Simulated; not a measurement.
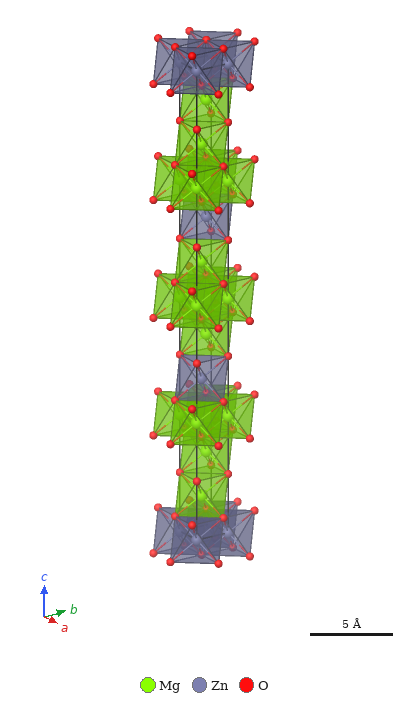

Figure 1. The structure as given in the input (polyhedral view of the cell 3 times as large as that of the calculation, set on its symmetry axes, seen slightly off an axis; polyhedra are completed across the faces of the cell). An atom can appear more than once, as a periodic image.

## Band-structure calculation, with input and output: Mg3ZnO4 (part 1 of 2)

- system: Mg3ZnO4 (R-3m, 8 atoms in the cell)
- method: DFT, PBE0, plane waves, PAW, no spin polarisation

The structure derives from a Materials Project entry. The geometry comes from this level: r2SCAN.

### Input
```yaml
crystal:
  lattice:
    - [1.4932351784, 0.8621197322, 9.7354106656]
    - [-1.4932351784, 0.8621197322, 9.7354106656]
    - [0.0, -1.7242394644, 9.7354106656]
  atoms:
    - { symbol: Mg, position: [0.7503125153, 0.7503125153, 0.7503125153] }
    - { symbol: Mg, position: [0.5, 0.5, 0.5] }
    - { symbol: Mg, position: [0.2496874847, 0.2496874847, 0.2496874847] }
    - { symbol: Zn, position: [0.0, 0.0, 0.0] }
    - { symbol: O, position: [0.8748201261, 0.8748201261, 0.8748201261] }
    - { symbol: O, position: [0.623656348, 0.623656348, 0.623656348] }
    - { symbol: O, position: [0.376343652, 0.376343652, 0.376343652] }
    - { symbol: O, position: [0.1251798739, 0.1251798739, 0.1251798739] }
kpoints:
  mp_grid: { grid: [6, 6, 6] }
  band_path:
    path:
      - [0.0, 0.0, 0.0]
      - [0.5, 0.5, 0.5]
      - [0.828105336, 0.171894664, 0.5]
      - [0.5, -0.171894664, 0.171894664]
      - [0.5, 0.0, 0.0]
      - [0.335947332, -0.335947332, 0.0]
      - [0.664052668, 0.0, 0.335947332]
      - [0.5, 0.0, 0.5]
    npoints: 1
hamiltonian:
  xc: pbe0
scf:
  occupations: { method: fixed }
  n_extra_bands: 6
output:
  forces: true
  stress: true
  eigenvalues: true
```

Run on 4 threads of Arm Neoverse V1, 24 GiB of memory available, shared host.

Run as:
```bash
dft run input.yaml --threads 4 --pin off --max-ram 5529MiB --backend cpu --events-out ev --progress --plain --runs-dir out
```

### Output
```
Warning: output.stress: scf.convergence.dr2_threshold = 1e-7 eV (the SCF's general default) is looser than the 8e-10 eV advised for a printed stress (1e-10 eV for each atom of the cell: 8). What an SCF threshold leaves in a stress goes as its square root, and in the free energy as the threshold itself, and one threshold admits the most on a small cell: of the crystals measured, under no hybrid functional and no lock of the moments, on runs that ended without the residual-converged pass, on stresses that held no estimate of that error, the worst erred by over 100 MPa in a component at 1e-7 eV an atom and by under 5 at 1e-10. Set scf.convergence.dr2_threshold to 8e-10 eV or tighter. The threshold is an SCF's pass mark: one that does not reach it within its budget of iterations ends unconverged, or closes short of it on a stop that the run arms, and scf.convergence.dr2_threshold's page says what that costs each kind of run
Warning: output.stress: scf.exx.energy_threshold = 1e-6 eV is looser than the 8e-8 eV advised for a stress under a hybrid functional (1e-8 eV for each atom of the cell: 8). Every SCF of the exchange loop can meet its threshold on dr2 while the loop round them stops early: no threshold on dr2 bounds what that leaves in the stress. Set scf.exx.energy_threshold to 8e-8 eV or tighter. The threshold is the loop's pass mark: a loop that does not reach it within its budget of cycles ends unconverged, and scf.exx.energy_threshold's page has the law
basis.fft_grid_basis auto: the FFT boxes are laid along the combinations [[1, 0, -1], [0, 1, -1], [0, 0, 1]] of the cell's own vectors, 2.986, 2.986 and 9.887 Å long. The dense box has 20×20×72 points. Along the cell's own vectors, as sized, it would have 72×72×72, 12.96 times as many. Of the 12 symmetry operations that the crystal satisfies within crystal.symmetry.tolerance (time reversal apart; of a slab, those that keep its plane) the dense box along the cell's own vectors carries 12, and the one as laid loses 8 of those. basis.fft_grid_basis: typed keeps the cell's own vectors: state it where this run's energies or levels are differenced outside the engine with another run's, or held beside a run that keeps those vectors.
scf.n_extra_bands = 6 over 33 filled bands (N_el = 66.0): the run solves 39 bands
Engine: dft, aarch64-unknown-linux-gnu
Pseudopotentials: kind: paw
Pseudopotential: Mg, paw, valence charge 10, recommended cutoff 420 eV (normal), Mg.paw
Pseudopotential: Zn, paw, valence charge 12, recommended cutoff 420 eV (normal), Zn.paw
Pseudopotential: O, paw, valence charge 6, recommended cutoff 420 eV (normal), O.paw
Functional definition: PBE0
  parameter a = 0.25
  parameter kappa = 0.804
  parameter beta = 0.06672455060314922
  exchange = (1 - a)*pbe_x(kappa = kappa, mu = beta*pi^2/3) + a*exact_x
  correlation = pbe_c(beta = beta)
davidson cushion auto → on  (no smearing: the cushion is to keep the highest requested band from converging to the state above it; pin scf.eigensolver.cushion to override)
Crystal: 8 atoms, lattice volume = 75.197 Å³
Basis set: ecut = 420 eV, 1425 PW (Γ), FFT grids on a1−a3, a2−a3, a3, exchange–correlation on 40×40×144 points (8 copies of the dense FFT grid, shifted against one another)
Bands: 39, of which v1, the nominal top of the filled ones, is band 33 counted from 1 (32 counted from 0)
Symmetry: 12 space group operations
Space group: R-3m (ITA 166), of the structure as read, at distance tolerance 4.2e-5 Å
k-points: 32 of 216
Non-local potential: Mg, projectors of the file, l = 0: 3, l = 1: 2, l = 2: 1
Non-local potential: Zn, projectors of the file, l = 0: 2, l = 1: 2, l = 2: 3, l = 3: 1
Non-local potential: O, projectors of the file, l = 0: 2, l = 1: 2, l = 2: 1
PAW form: soft (Blöchl's): semilocal exchange-correlation on the pseudo side does not see the compensation charge
PAW frozen core: Mg, regenerated for the run's functional, and the local potential with it (the file was generated under x = pbe(κ = 0.804, μ = 0.2195149727645171), c = pbe(β = 0.06672455060314922))
PAW frozen core: Zn, regenerated for the run's functional, and the local potential with it (the file was generated under x = pbe(κ = 0.804, μ = 0.2195149727645171), c = pbe(β = 0.06672455060314922))
PAW frozen core: O, regenerated for the run's functional, and the local potential with it (the file was generated under x = pbe(κ = 0.804, μ = 0.2195149727645171), c = pbe(β = 0.06672455060314922))
PAW one-centre angular grid: Mg, 110 points (default); XC on 64 Gauss nodes
PAW one-centre angular grid: Zn, 590 points (default); XC on 64 Gauss nodes
PAW one-centre angular grid: O, 110 points (default); XC on 64 Gauss nodes
Initial density: superposition of atomic densities (neutral atoms: chi_scale 0, normalization atom), corrected by the library's trained network
Initial wavefunctions: pseudopotential atomic-orbital guess
Functional: x = pbe(κ = 0.804, μ = 0.2195149727645171), c = pbe(β = 0.06672455060314922), warm-up for x = 0.75 pbe(κ = 0.804, μ = 0.2195149727645171) + 0.25 exact, c = pbe(β = 0.06672455060314922)
SCF iter   1: F=—  HF=-11368.918565 eV  |F-HF|=—  |Δ(HF+E_count)|=         —  Δρ=1.37e-3  dr2=2.66e-3  ethr=1.77e-3  ⟨swp⟩=8.1  Hψ=5580  notcnv=0
preconditioner: auto → none  [insulator: Δε(μ)=3.372 eV  Ē_g=14.504 eV  n_scr=32 (ndim 8)  ℏωp=27.8 eV  f_vac=0.000]
SCF iter   2: F=-11368.918120 eV  HF=-11368.918772 eV  |F-HF|=6.52e-4  |Δ(HF+E_count)|=   2.07e-4  Δρ=1.12e-3  dr2=8.57e-4  ethr=4.04e-6  ⟨swp⟩=5.1  Hψ=4170  notcnv=0
SCF 1 stopped early in 2 iterations: F = -11368.918120 eV  dr2 = 8.57e-4
  greatest PAW one-centre occupation: 1.000 electrons in one spin orbital (limit 2), on the Mg atom at site 2 (counted from 0), in its partial waves of l = 0
Initial density: handed on by an earlier stage of this run
Initial wavefunctions: those handed on with the density
Functional: x = 0.75 pbe(κ = 0.804, μ = 0.2195149727645171) + 0.25 exact, c = pbe(β = 0.06672455060314922)
Frozen-core exchange: fock
SCF iter   1: F=—  HF=-11370.412866 eV  |F-HF|=—  |Δ(HF+E_count)|=         —  Δρ=1.39e-2  dr2=7.31e-2  ethr=1.30e-5  ⟨swp⟩=6.4  Hψ=5533  notcnv=0
preconditioner: auto → none  [insulator: Δε(μ)=5.905 eV  Ē_g=17.975 eV  n_scr=32 (ndim 8)  ℏωp=27.8 eV  f_vac=0.000]
SCF iter   2: F=—  HF=-11370.388151 eV  |F-HF|=—  |Δ(HF+E_count)|=   2.47e-2  Δρ=3.82e-3  dr2=7.70e-3  ethr=1.30e-5  ⟨swp⟩=4.0  Hψ=4299  notcnv=0
SCF iter   3: F=—  HF=-11370.414287 eV  |F-HF|=—  |Δ(HF+E_count)|=   2.61e-2  Δρ=3.84e-3  dr2=5.41e-3  ethr=6.29e-6  ⟨swp⟩=4.0  Hψ=3885  notcnv=0
iter 4 solved again at ethr=5.43e-7 eV; its pass at ethr=6.29e-6 eV (dr2=3.58e-4 eV) is discarded
SCF iter   4: F=—  HF=-11370.412976 eV  |F-HF|=—  |Δ(HF+E_count)|=   1.31e-3  Δρ=1.09e-3  dr2=4.47e-4  ethr=5.43e-7  ⟨swp⟩=2.0  Hψ=5674  notcnv=0
SCF iter   5: F=—  HF=-11370.413727 eV  |F-HF|=—  |Δ(HF+E_count)|=   7.51e-4  Δρ=5.77e-4  dr2=1.73e-4  ethr=5.43e-7  ⟨swp⟩=3.6  Hψ=3176  notcnv=0  defer=1
SCF iter   6: F=—  HF=-11370.413671 eV  |F-HF|=—  |Δ(HF+E_count)|=   5.64e-5  Δρ=1.71e-4  dr2=2.87e-5  ethr=2.48e-7  ⟨swp⟩=3.6  Hψ=3578  notcnv=0
SCF iter   7: F=-11370.413666 eV  HF=-11370.413664 eV  |F-HF|=2.16e-6  |Δ(HF+E_count)|=   6.51e-6  Δρ=2.58e-5  dr2=2.13e-6  ethr=3.04e-8  ⟨swp⟩=3.0  Hψ=3239  notcnv=0
SCF 2 stopped early in 7 iterations: F = -11370.413666 eV  dr2 = 2.13e-6
  Residual-converged pass: ⟨swp⟩=4.0  Hψ=3912  notcnv=0  max |occ|·‖R‖ = 6.5e-6 eV (tolerance 6.7e-6 eV)  dr2=2.12e-6  dr2_onsite=1.38e-7  max |Δocc| = 0.0e0
hybrid outer 1: dexx = +3.067e-2 eV, tail = 2.01e-4 eV
Frozen-core exchange: fock
SCF iter   1: F=—  HF=-11370.413032 eV  |F-HF|=—  |Δ(HF+E_count)|=         —  Δρ=9.89e-5  dr2=5.50e-6  ethr=1.52e-6  ⟨swp⟩=3.3  Hψ=2811  notcnv=0
preconditioner: auto → none  [insulator: Δε(μ)=5.926 eV  Ē_g=17.900 eV  n_scr=32 (ndim 8)  ℏωp=27.8 eV  f_vac=0.000]
SCF iter   2: F=—  HF=-11370.413032 eV  |F-HF|=—  |Δ(HF+E_count)|=   5.95e-7  Δρ=2.05e-5  dr2=4.61e-7  ethr=7.74e-9  ⟨swp⟩=4.0  Hψ=4416  notcnv=0
SCF iter   3: F=—  HF=-11370.413034 eV  |F-HF|=—  |Δ(HF+E_count)|=   1.43e-6  Δρ=1.51e-5  dr2=1.52e-7  ethr=3.13e-10  ⟨swp⟩=5.1  Hψ=4287  notcnv=0  defer=6
SCF iter   4: F=—  HF=-11370.413034 eV  |F-HF|=—  |Δ(HF+E_count)|=   5.23e-8  Δρ=4.38e-6  dr2=1.17e-8  ethr=1.95e-10  ⟨swp⟩=3.0  Hψ=3368  notcnv=0
SCF iter   5: F=-11370.413034 eV  HF=-11370.413034 eV  |F-HF|=4.32e-9  |Δ(HF+E_count)|=   2.73e-8  Δρ=2.95e-6  dr2=4.80e-9  ethr=1.12e-11  ⟨swp⟩=5.4  Hψ=3789  notcnv=0  defer=18
SCF 3 converged in 5 iterations: F = -11370.413034 eV  dr2 = 4.80e-9
  Residual-converged pass: ⟨swp⟩=3.0  Hψ=3301  notcnv=0  max |occ|·‖R‖ = 8.5e-7 eV (tolerance 8.9e-7 eV)  dr2=4.79e-9  dr2_onsite=1.03e-9  max |Δocc| = 0.0e0
hybrid outer 2: dexx = +1.663e-6 eV, tail = 8.06e-8 eV, Δε = 4.86e-3 eV (about 1.70e-4 eV left of the loop's levels), ΔF = 7.39e-3 eV/Å (tail 1.15e-3)
Frozen-core exchange: fock
SCF iter   1: F=—  HF=-11370.413034 eV  |F-HF|=—  |Δ(HF+E_count)|=         —  Δρ=3.03e-6  dr2=5.36e-9  ethr=6.11e-10  ⟨swp⟩=5.0  Hψ=2929  notcnv=0
preconditioner: auto → none  [insulator: Δε(μ)=5.926 eV  Ē_g=17.899 eV  n_scr=32 (ndim 8)  ℏωp=27.8 eV  f_vac=0.000]
SCF iter   2: F=-11370.413034 eV  HF=-11370.413034 eV  |F-HF|=1.35e-9  |Δ(HF+E_count)|=  4.87e-10  Δρ=1.67e-6  dr2=1.43e-9  ethr=7.86e-12  ⟨swp⟩=4.0  Hψ=3794  notcnv=0
SCF 4 converged in 2 iterations: F = -11370.413034 eV  dr2 = 1.43e-9
  Residual-converged pass: ⟨swp⟩=2.9  Hψ=2644  notcnv=0  max |occ|·‖R‖ = 1.7e-6 eV (tolerance 1.7e-6 eV)  dr2=1.43e-9  dr2_onsite=4.02e-10  max |Δocc| = 0.0e0
```

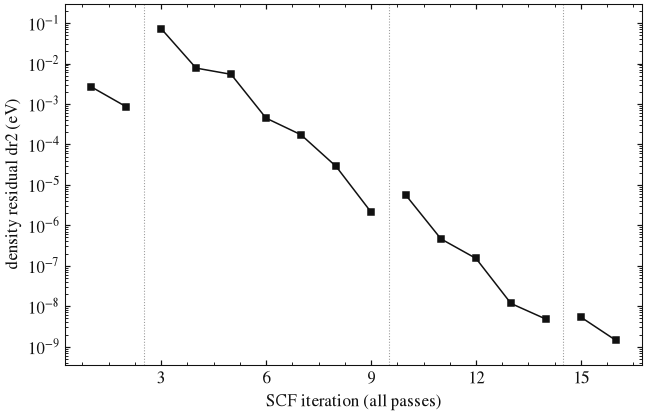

Figure 2. Convergence of the self-consistent field: density residual dr2 against the SCF iteration. The run starts with a semilocal functional; after that each stretch between dotted lines is one SCF of the hybrid functional between two exact rebuilds of the exchange operator by the outer loop. Early passes are stopped at a loose threshold. The passes take 2, 7, 5 and 2 iterations.

```
hybrid outer 3: dexx = +1.632e-9 eV, tail = 3.68e-9 eV, Δε = 6.23e-5 eV (about 2.31e-5 eV left of the loop's levels), ΔF = 1.99e-4 eV/Å (tail 3.05e-4)
the search or the solves at the SCF's close seem to have found levels that the self-consistency loop had missed (the run counts 3). By its estimate they hold under 1e-12 electrons; where the run keeps them, the occupations were computed again with them
NSCF: frozen V_eff on 8 k-points
hybrid SCF converged: 3 outer / 14 inner (+2 warm-up), last move |dexx| = 1.63e-9 eV, tail = 3.68e-9 eV
Stability not checked: this state was not tested for a lower state beside it, because the functional holds exact exchange (a hybrid, or Hartree-Fock), whose exchange loop this test does not read (fock_operator; see scf.lower_state_search)
Free energy (F): -11370.413034 eV
Frozen-core exchange: fock
Harris-Foulkes:  -11370.413034 eV  (|F-HF|=1.35e-9)
Internal energy: -11370.413034 eV  (E = F + TS)
E sigma→0 (E₀):  -11370.413034 eV
Fermi energy:    7.120810 eV
```

Cost: the PBE0 single point behind this (8 atoms in its input) took 2.8 min (wall time) on 4 threads of Arm Neoverse V1. The machine was shared with other jobs. The program was a development build.
